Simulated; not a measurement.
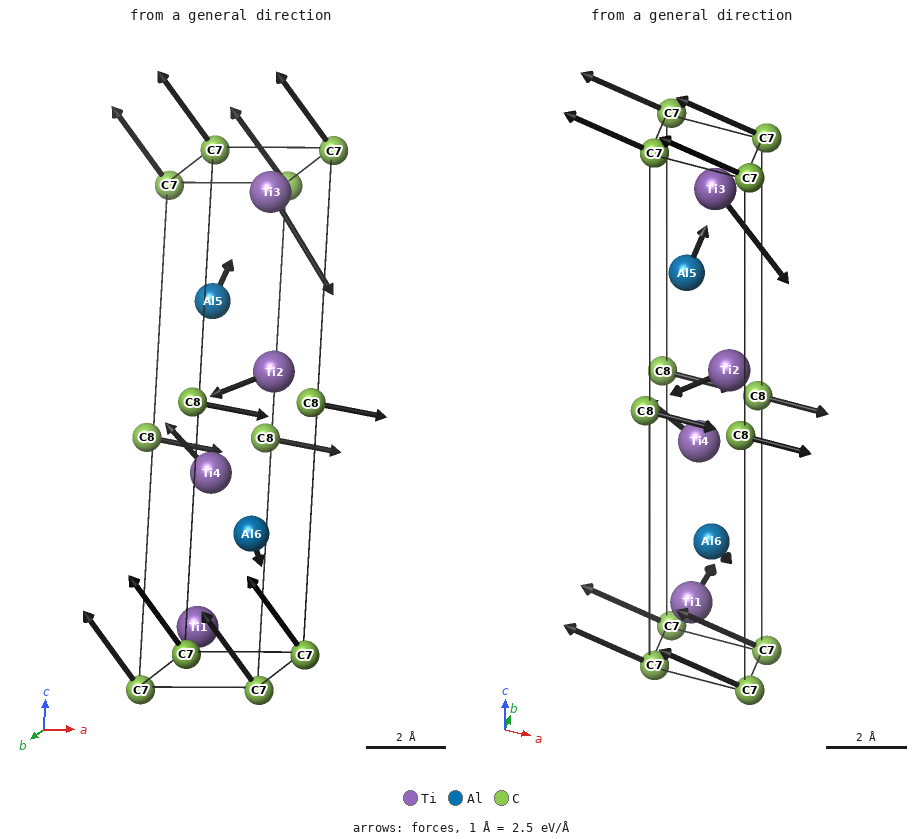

Shown here is a spheres-only view of the crystal, taken from two general directions. Atoms at the boundary of the simulation cell (the box) are drawn once for each face, edge or corner they touch. The arrows are the computed forces on the atoms.

System: Ti2AlC. All computed values are from DFT PBEsol, scalar-relativistic, plane waves, PAW. Settings: plane-wave cutoff 420 eV, an 18×18×4 sampling of the Brillouin zone, Gaussian smearing of 0.15 eV, no spin polarisation.

Do the forces show a relaxed structure?

Answer. No. The atoms still feel forces of up to about 6.5 eV/Å, far above a usual threshold of 0.01 to 0.03 eV/Å.

On average, how strongly is each element pushed?

Answer. Mean magnitudes: about Ti 3.9 eV/Å, Al 1.8 eV/Å, C 5.1 eV/Å.

It goes back to a structure listed in the Materials Project. The cell was then strained or its atoms displaced on purpose. An electronic-structure calculation with the program was run on it.

Timing: the PBEsol single point behind this (8 atoms in its input) took 35 s (wall time) on 2 threads of AMD EPYC 9R45 (Zen 5), with a peak memory of 2 GiB. The host was shared with other jobs. The program was a development build.
